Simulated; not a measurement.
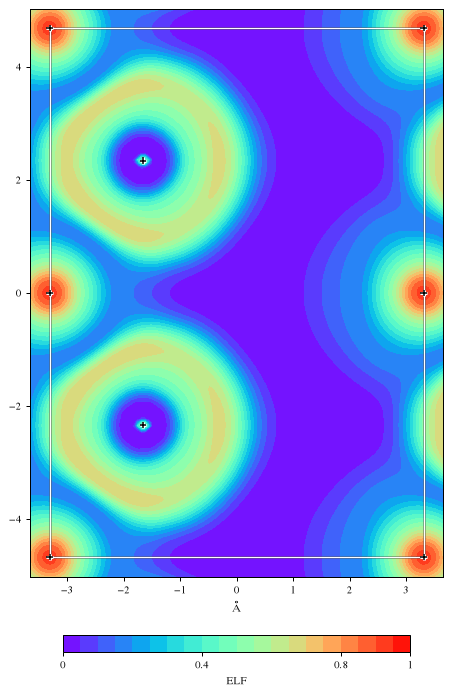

The ELF on a plane through atoms (crosses mark nuclei in the plane).

Level of theory: DFT PBE, scalar-relativistic, plane waves, PAW.

Candidates:
A. Au (slab), a = 2.94 Å, b = 2.94 Å, c = 19.80 Å, α = 90.00°, β = 90.00°, γ = 120.00°. Computed without spin polarisation.
B. ZrGeSe, a = 3.73 Å, b = 3.73 Å, c = 8.39 Å, α = 90.00°, β = 90.00°, γ = 90.00°. Space group P4/nmm.
C. CdTe, a = 6.62 Å, b = 6.62 Å, c = 6.62 Å, α = 90.00°, β = 90.00°, γ = 90.00°. Space group F-43m.

Which system is this?

Candidate C: CdTe on the (101) plane of the conventional cell, which holds Cd and Te. Cd–Te (2.87 Å): the ELF is about 0.50 at the midpoint and 0.15 at its lowest between the atoms.

Cost: 3 timed runs behind this needed 7.7 to 86 s of wall time each, on 1 to 2 threads of Intel Xeon Platinum 8259CL (Skylake/Cascade Lake) or Intel Xeon Platinum 8488C (Sapphire Rapids). Shared hosts; development build.
